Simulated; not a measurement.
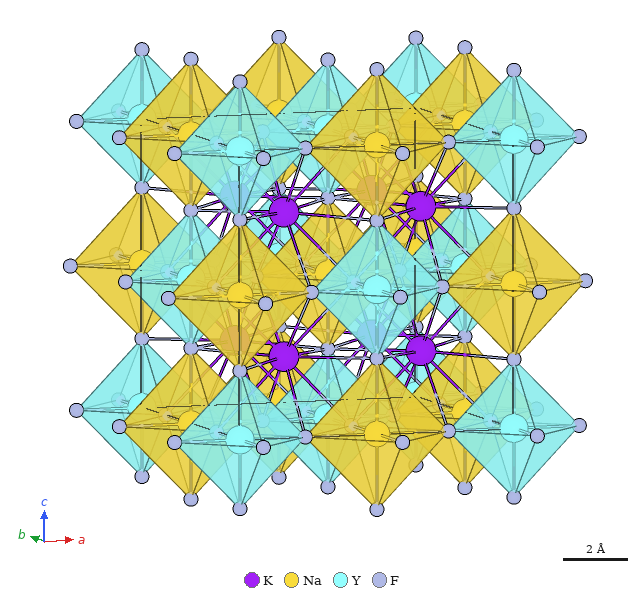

Drawn in the polyhedral manner and seen slightly off an axis. The lines enclose the conventional unit cell; boundary atoms appear with their images. A few atoms beyond the faces are included.

The composition is K2NaYF6.

> Name the structure type.

Double perovskite (elpasolite, K₂NaAlF₆ type).

> Give the coordination environment of K.

Each K has twelve F in a cuboctahedral arrangement at about 3.2 Å.

> How are the polyhedra built and linked?

The polyhedra are NaF6 octahedra and YF6 octahedra; they share corners.

Its origin is a structure listed in the Materials Project. The cell was then strained or its atoms displaced on purpose. The atoms were relaxed in a fixed cell with DFT PBE, scalar-relativistic, plane waves, PAW.

The PBE relaxation behind this (10 atoms in its input) needed 21 s of wall time on 2 threads of AMD EPYC (Zen 3), with a peak memory of 0.59 GiB. The host was shared, and the program was a development build.
